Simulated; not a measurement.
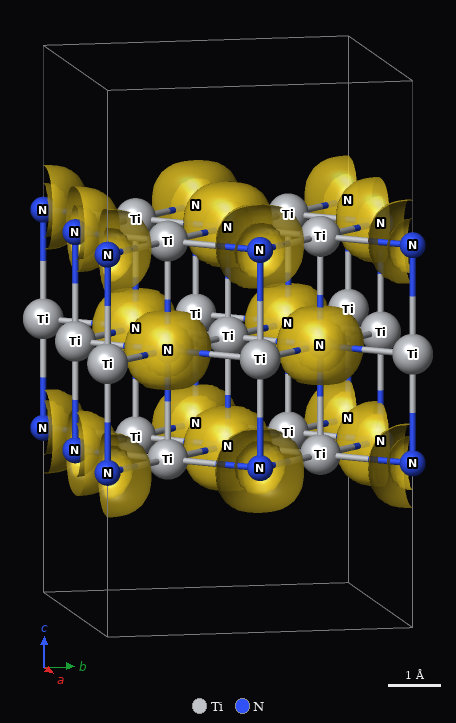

Figure 1: TiN (slab). Isosurface of the ELF at 0.75 (yellow), seen slightly off an axis. Only the valence region is drawn (cores and ρ < 0.01 e/Å³ removed). Sticks mark near contacts.

Not relaxed (largest force 1.9 eV/Å); computed without spin polarisation.

Method: DFT PBE, scalar-relativistic, plane waves, PAW.

Core electrons are frozen (PAW), and the valence fields are smoothed inside the atomic spheres.

The calculation's input:

```
crystal:
  lattice:
    - [3.0028920872, 0.0, 0.0]
    - [0.0, 3.0028920872, 0.0]
    - [0.0, 0.0, 19.2467307161]
  atoms:
    - { symbol: Ti, position: [0.5, 0.5, 0.3896765695] }
    - { symbol: "N", position: [0.0, 0.0, 0.3896765695] }
    - { symbol: Ti, position: [0.0, 0.0, 0.5] }
    - { symbol: "N", position: [0.5, 0.5, 0.5] }
    - { symbol: Ti, position: [0.5, 0.5, 0.6103234305] }
    - { symbol: "N", position: [0.0, 0.0, 0.6103234305] }
basis:
  ecutwfc: 420
kpoints:
  mp_grid: { grid: [12, 12, 1] }
hamiltonian:
  xc: pbe
scf:
  occupations: { method: gaussian, width: 0.1 }
output:
  forces: true
  stress: true
  eigenvalues: true
  write_density: true
  write_potential: true
  elf: true
  volumetric_format: npy
efield:
  axis: 3
  dipole_correction: true
```

Command:

```sh
dft run input.yaml --threads 1 --pin off --max-ram 2560MiB --backend cpu --events-out ev --progress --plain --runs-dir out
```

Question: Where are the electrons localised?

Answer: The ELF exceeds this value in three regions wrapped around N (the valence shell of each), counted in one cell of 6 atoms. Counts are for one cell; the picture repeats the cell along the surface.

Values along some short contacts:
Ti–N (2.12 Å): the ELF peaks at about 0.80 in the valence shell of N, 0.7 Å from its nucleus, and is about 0.20 at the midpoint: no localised pair shows between them.

Question: Does the calculation give a band gap?

Answer: It is gapless in this calculation (a metal or semimetal).

Cost: the PBE single point behind this (6 atoms in its input) took 21 s (wall time) on one thread of Arm Neoverse V1, with a peak memory of 0.42 GiB. The host was shared, and the program was a development build.
